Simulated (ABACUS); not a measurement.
## AlAs: 7 runs along one coordinate

System: AlAs (F-43m, 2 atoms in the cell).
Method: Kohn-Sham DFT of a periodic cell, PBEsol, PseudoDojo NC SR 0.4.1 PBEsol standard, no spin polarisation (ABACUS 3.10.1).

The 7 runs differ only in the geometry, by an even scaling of the cell at fixed fractional positions. The structure derives from an entry of the Crystallography Open Database.

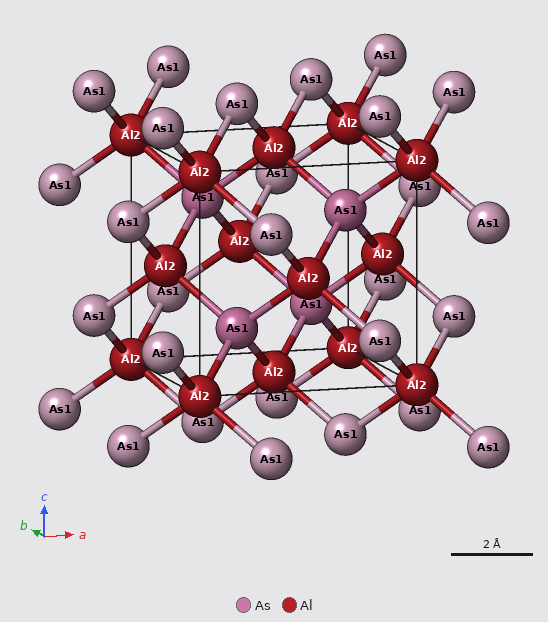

Figure 1. The structure of run 4 (ball-and-stick view of the cell 4 times as large as that of the calculation, set on its symmetry axes, seen slightly off an axis; neighbours outside the cell are drawn fainter; atoms are numbered from 1 in the order of the input). An atom can appear more than once, as a periodic image.

### The input of run 4
```
INPUT_PARAMETERS
suffix              AlAs
calculation         scf
basis_type          pw
pseudo_dir          ./
symmetry            1
dft_functional      pbesol
ecutwfc             84
pseudo_rcut         7
nspin               1
nbands              13
ks_solver           dav
smearing_method     fd
smearing_sigma      0.00367493
scf_thr             1e-08
scf_nmax            100
mixing_type         broyden
mixing_beta         0.7
cal_force           1
cal_stress          1
kpar                4
```

### File STRU of run 4
```
ATOMIC_SPECIES
As 74.9216 As.upf
Al 26.9815 Al.upf

LATTICE_CONSTANT
1.8897261246

LATTICE_VECTORS
0.0000000000 2.8304000000 2.8304000000
2.8304000000 0.0000000000 2.8304000000
2.8304000000 2.8304000000 0.0000000000

ATOMIC_POSITIONS
Direct

As
0.0
1
0.7500000000 0.7500000000 0.7500000000 1 1 1

Al
0.0
1
0.0000000000 0.0000000000 0.0000000000 1 1 1
```

### File KPT of run 4
```
K_POINTS
0
Gamma
8 8 8 0 0 0
```

Command:
```bash
OMP_NUM_THREADS=1 mpirun -np 4 abacus > log
```

Run 6 differs from it as follows:
```diff
-0.0000000000 2.8304000000 2.8304000000
-2.8304000000 0.0000000000 2.8304000000
-2.8304000000 2.8304000000 0.0000000000
+0.0000000000 2.8676463766 2.8676463766
+2.8676463766 0.0000000000 2.8676463766
+2.8676463766 2.8676463766 0.0000000000
```

### Results, with one run withheld

```csv
run,volume per atom (Å³),"free energy per atom, from the lowest run given (meV)",pressure (GPa),gap on the mesh (eV)
1,21.314,25.47,5.74,1.21
2,21.768,11.97,3.81,1.25
3,22.221,3.65,2.07,1.29
4,22.675,0.00,0.51,1.33
5,23.128,0.55,−0.90,1.36
6,23.582,?,?,?
7,24.035,12.65,−3.32,1.42
```

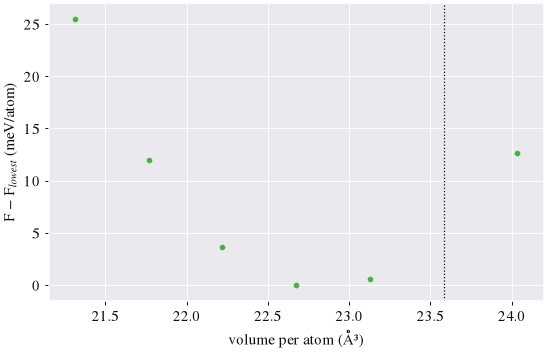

Figure 2. Free energy per atom of the runs given; the dotted line marks run 6.

What should run 6 give?

A cubic polynomial in V^(−2/3) (the Birch–Murnaghan form), fitted to the 6 runs given, misses them by at most 0.01 meV per atom. With x = V^(−2/3) − 0.12549 Å⁻², it reads F = 0.92023 + 1884.5 x + 7.5041e+05 x² + 5.9944e+05 x³ (meV per atom). At run 6 it gives 4.90 meV per atom, and the run itself gives 4.90. The slope of the fit gives a pressure −dF/dV of −2.16 GPa there, and the run prints −2.17 GPa. The fit has its minimum at 22.837 Å³ per atom, where V d²F/dV² gives 72 GPa: the bulk modulus at this level, since symmetry fixes the shape and the positions. The gap on the mesh goes, without turning, from 1.21 eV in run 1 to 1.42 eV in run 7; run 6 has 1.39 eV. These are gaps of this functional on this mesh, which can miss the band edges; they aren't the measured gap.

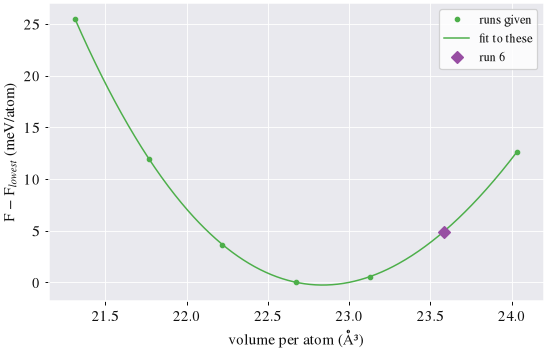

Figure 3. The fit and the withheld run.

### Some lines of the output (run 6)
```
[...]
                          Volume (Bohr^3) = 318.276
                             Volume (A^3) = 47.1635
 E_Fermi        0.4676936317         6.3632983092
 E_Fermi        0.4874454607         6.6320357301
 E_Fermi        0.4887786504         6.6501747064
 E_Fermi        0.4908162219         6.6778972890
 E_Fermi        0.4911430525         6.6823440471
 E_Fermi        0.4911898278         6.6829804581
 E_KS(sigma->0) -216.5692565493      -2946.5759006947
 E_Fermi        0.4911636247         6.6826239462
 final etot is -2946.5759007 eV
 EFERMI = 6.6826239462 eV
 TOTAL-PRESSURE: -21.714456 KBAR
 !FINAL_ETOT_IS -2946.5759007045467115 eV
```

Cost: 7 timed runs behind this (PBEsol equation of state; inputs of 2 atoms) took 4.3 to 4.5 s of wall time each (median 4.4 s), on 4 MPI ranks of AMD EPYC 9R45 (Zen 5). The hosts were shared with other jobs.
